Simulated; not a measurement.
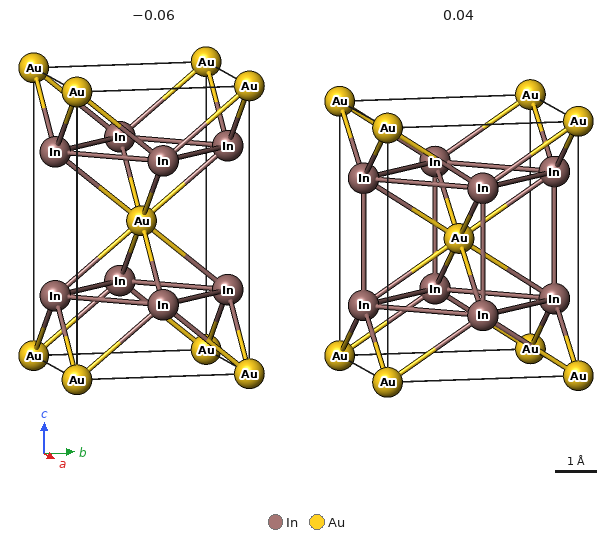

Crystalline In2Au (set up in Fm-3m), under biaxial strain in the a–b plane (c relaxed, atoms fixed by symmetry), with energies (extrapolated to zero smearing) counted from the relaxed crystal, which is the row at zero; the cubic crystal is set up in a tetragonal cell with a = a(cubic)/√2 and c = a(cubic). The picture shows the first and the last member. A ball-and-stick model of the cell of the calculation, seen slightly off an axis.

Computed with an electronic-structure code: DFT r2SCAN, scalar-relativistic, plane waves, PAW. (plane-wave cutoff 500 eV; k-point mesh 8 × 8 × 6; occupations gaussian; smearing width 0.1 eV; no spin polarisation; force threshold 0.008 eV/Å)

| strain | energy (meV/atom) | a (Å) | c (Å) |
| --- | --- | --- | --- |
| −0.06 | 58.42 | 4.367 | 7.140 |
| −0.04 | 28.80 | 4.460 | 6.877 |
| −0.02 | ? | ? | ? |
| 0.0 | 0.00 | 4.645 | 6.570 |
| 0.02 | 5.99 | 4.738 | 6.444 |
| 0.04 | 22.17 | 4.831 | 6.309 |

**Fill in the missing row.**

A parabola through three neighbouring rows (−0.06, −0.04, 0.0) gives, with Lagrange weights, (−0.3333)(58.42) + (1.0000)(28.80) + (0.3333)(0.00) = 9.33 meV/atom. The calculation gives 7.52 meV/atom (a = 4.552 Å, c = 6.691 Å). The estimate is 1.81 meV/atom too high. From the first member to the last: In–In 3.570 → 3.154 Å, In–In 3.088 → 3.416 Å, Au–In 2.820 → 2.885 Å.

The whole series:

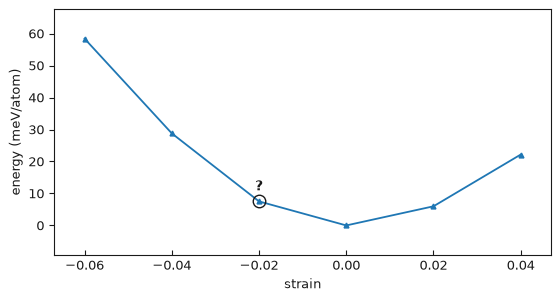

Whether another phase lies lower wasn't checked.

Wall time of the runs with 6 atoms in the input, where recorded: r2SCAN single point, 58 s on one thread of Arm Neoverse V1; r2SCAN cell relaxation (5 runs), 3.6 to 5.6 min each on one thread of Arm Neoverse V2. Launch command: `dft run input.yaml --threads 1 --pin off --max-ram 2560MiB --backend cpu --events-out ev --progress --plain --runs-dir out`. This isn't a like-for-like benchmark. The hosts were shared, and the program was a development build.
